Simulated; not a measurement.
Take the following structure.

```yaml
crystal:
  lattice:
    - [4.00470, 0.00000, 0.00000]
    - [0.00000, 4.00470, 0.00000]
    - [0.00000, 0.00000, 6.11658]
  atoms:
    - { symbol: Na, position: [0.00000, 0.00000, 0.00000] }
    - { symbol: Cl, position: [0.50000, 0.50000, 0.00000] }
    - { symbol: Na, position: [0.50000, 0.50000, 0.50000] }
    - { symbol: Cl, position: [0.00000, 0.00000, 0.50000] }
```

Q: What crystal do these data define?

A: Chemical formula NaCl. The symmetry is that of I4/mmm (No. 139), on a body-centred tetragonal lattice. Counting shared atoms by their share gives 2 Na, 2 Cl, or 4 atoms. The polyhedra are NaCl6 octahedra; they share corners and edges. Na is coordinated by six Cl in a distorted octahedral arrangement at 2.83 to 3.06 Å. Each Cl atom is coordinated by six Na in a distorted octahedral arrangement at 2.83 to 3.06 Å. The bonds build a three-dimensional framework.

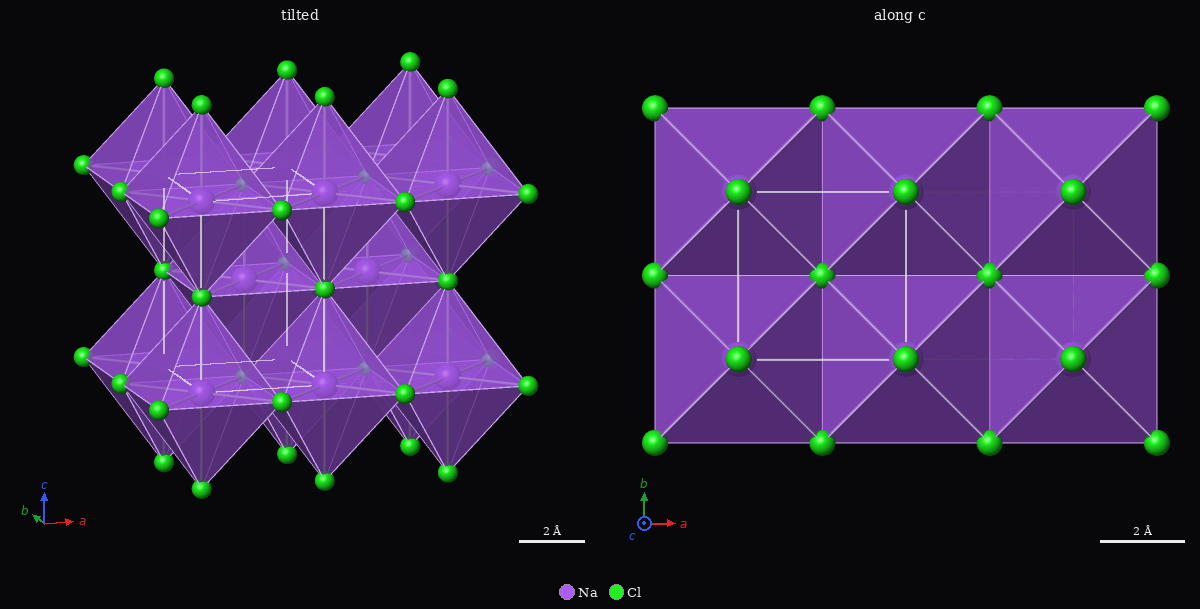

Polyhedral representation of a periodic structure, projected slightly off an axis and along the c axis. The solid frame is a single conventional unit cell within a 2×1×1 block. A few atoms beyond the faces are included. Colours: sodium purple, chlorine green.

Source of the structure: a measured structure from the Crystallography Open Database. The cell was then strained or its atoms displaced on purpose. A calculation with the program used it as input.

Run time: the PBE single point behind this (2 atoms in its input) took 2.8 s (wall time) on one thread of Arm Neoverse V1, with a peak memory of 0.31 GiB. The command was `dft run input.yaml --threads 1 --pin off --max-ram 2560MiB --backend cpu --events-out ev --progress --plain --runs-dir out`. The host was shared with other jobs. The program was a development build.
